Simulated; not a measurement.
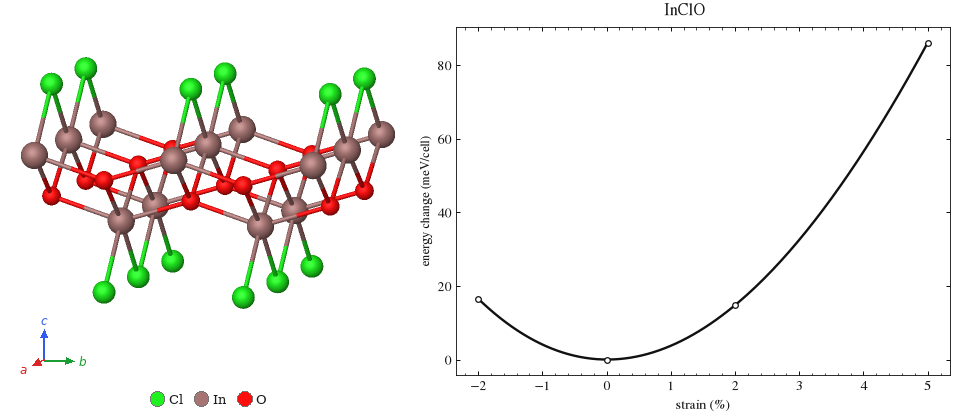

Plotted: energy change against strain for InClO (a slab or sheet, periodic in two directions). The slab (repeated in the plane, vacuum cut away) is drawn beside the plot.

The given structure:
```
CELL_PARAMETERS angstrom
3.55550 0.00000 0.00000
0.00000 4.11340 0.00000
0.00000 0.00000 37.28550
ATOMIC_POSITIONS crystal
Cl 0.00000 0.50000 0.42401
In 0.50000 0.50000 0.47280
O 0.50000 0.00000 0.49004
O 0.00000 0.50000 0.50996
In 0.00000 0.00000 0.52720
Cl 0.50000 0.00000 0.57599
```

Method: a free-standing sheet under strain in its plane, atoms relaxed at each strain, energy counts from the given unstrained cell, the sheet is isolated along c, plane waves with PAW datasets, Γ-centred k mesh. Level: PBE with D3(BJ), no spin polarisation.

| setting | value |
| --- | --- |
| wave cutoff | 420 eV |
| k mesh | 6×6×1 |
| occupations | Gaussian |
| smearing width | 0.02 eV |
| boundary | isolated |
| strain kind | along y |

### Is the given structure stable along this path?

Yes: the energy rises on both sides of the starting structure, which is therefore a minimum along this path.

Keep in mind: xc potential rough in thin density.

Wall times with 6 atoms in the input: PBE+D3(BJ) relaxation (3 runs), 1.9 to 2.1 min each; PBE+D3(BJ) cell relaxation, 2.1 min. They ran on 2 threads (processor not recorded). Launch command: `dft run input.yaml --threads 2 --pin off --max-ram 6144MiB --backend cpu --events-out ev --progress --plain --runs-dir out`. Each time covers all that its run computed. The program was a development build.
